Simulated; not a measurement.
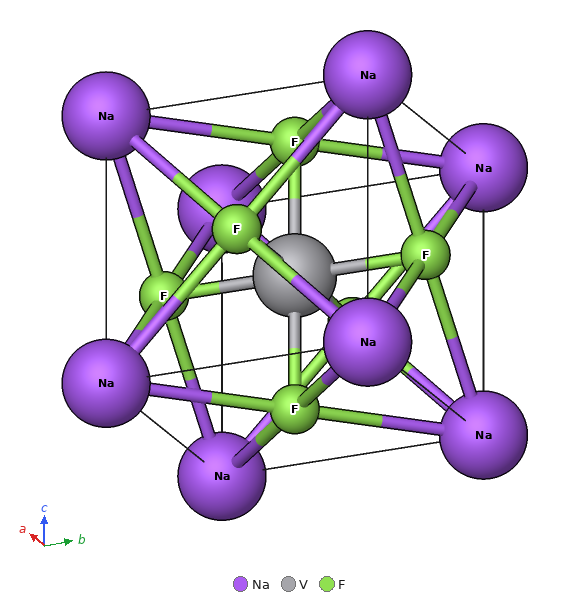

The crystal in a ball-and-stick representation, seen from a general direction. The lines enclose the conventional unit cell; boundary atoms appear with their images.

The composition is NaVF3.

Question: Which known structure type is this?

Answer: Cubic perovskite.

Question: Describe the bonded network.

Answer: The bonds build a three-dimensional framework.

The initial geometry was a structure listed in the Materials Project. Earlier steps of the study may have refined or changed the cell and positions. It was run through an electronic-structure code as a DFT input.

Time and hardware: the PBE+U single point behind this (5 atoms in its input) needed 8.3 s of wall time on one thread (processor not recorded). The program was a development build.
